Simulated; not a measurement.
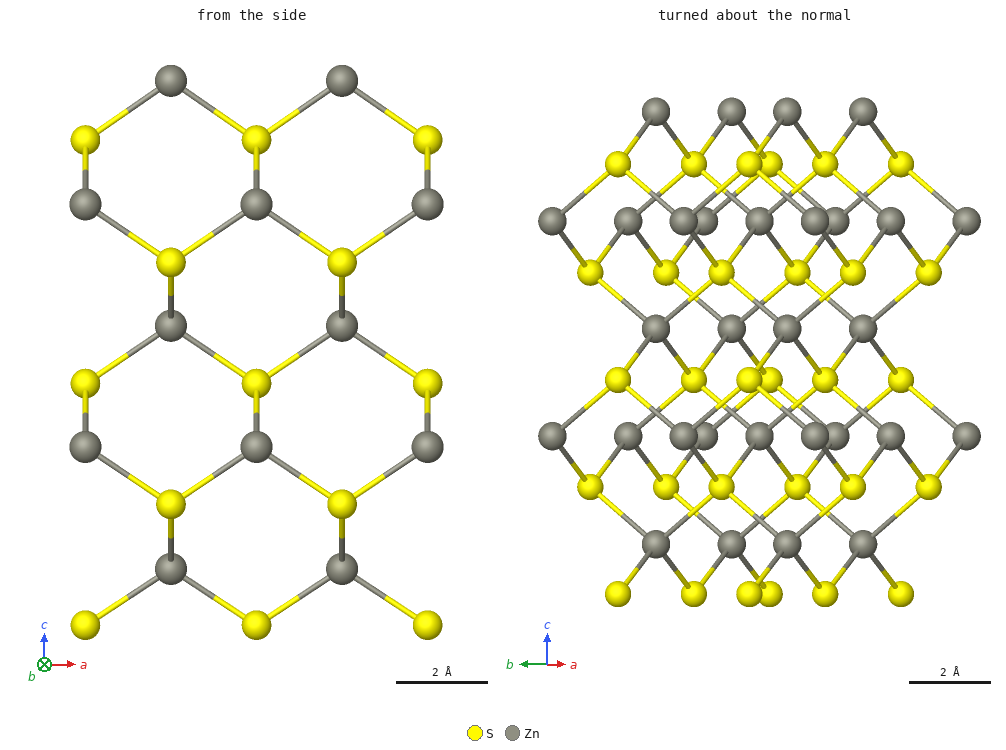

A ball-and-stick picture of a periodic slab, seen from the side and turned about the normal. The surface normal points up in side views; the vacuum is left out. 2×2 cells are drawn in the plane, with atoms at the edges repeated.

The cell holds 5 Zn, 5 S. The slab was cut from bulk ZnS (F-43m).

Which atoms terminate the two faces?

The top face ends in Zn, the bottom face in S. The faces differ, so the slab can carry a dipole.

What height do the atoms span?

About 12 Å from the lowest to the highest atom.

Count the planes and say what each contains, starting at the top.

Ten planes: Zn / S / Zn / S / Zn / S / Zn / S / Zn / S.

Which crystal face is exposed?

(1 0 0).

The model was built from a structure based on an entry of the Crystallography Open Database, from which, or from its relaxed cell, a slab was cut. The atoms were relaxed in a fixed cell with the program, DFT PBEsol, scalar-relativistic, plane waves, PAW.

Run time: the PBEsol relaxation behind this (10 atoms in its input) took 3.3 min of wall time on one thread of Intel Xeon Platinum 8259CL (Skylake/Cascade Lake), with a peak memory of 0.71 GiB. The host was shared, and the program was a development build.
